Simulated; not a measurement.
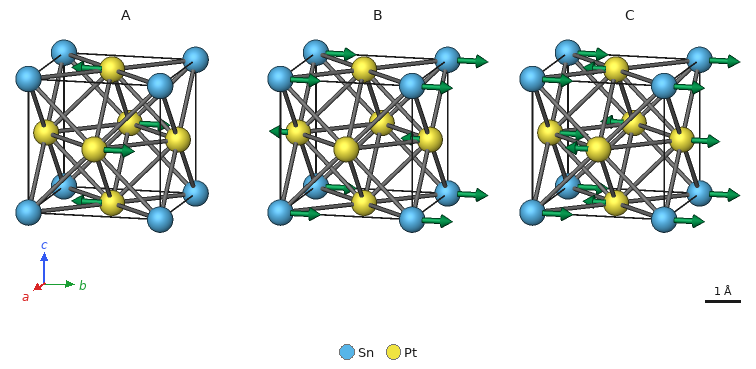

Modes of solid SnPt3 at 0.98 times its rest volume, space group Pm-3m (No. 221), at the zone centre (one member of each degenerate set). The green arrows give the relative displacements of the atoms. The picture is a ball-and-stick view of the cell of the calculation, seen slightly off an axis.

Method: DFT LDA, scalar-relativistic, plane waves, PAW.

The frequencies depend somewhat on the k-mesh and the smearing.

Give the symmetry species and the selection rules of each.

A is T₂u, silent by symmetry (neither infrared- nor Raman-active) (98 cm⁻¹). B is T₁u, infrared-active by symmetry (113 cm⁻¹). C is T₁u, infrared-active by symmetry (190 cm⁻¹). The crystal has a centre of inversion, so no mode is both. In a metal the free carriers screen the infrared response.

Time and hardware: a run of the LDA phonon calculation behind this needed 4.6 min of wall time on one thread of Arm Neoverse V1, with a peak memory of 1.8 GiB. The host was shared, so the time is rough. The program was a development build.
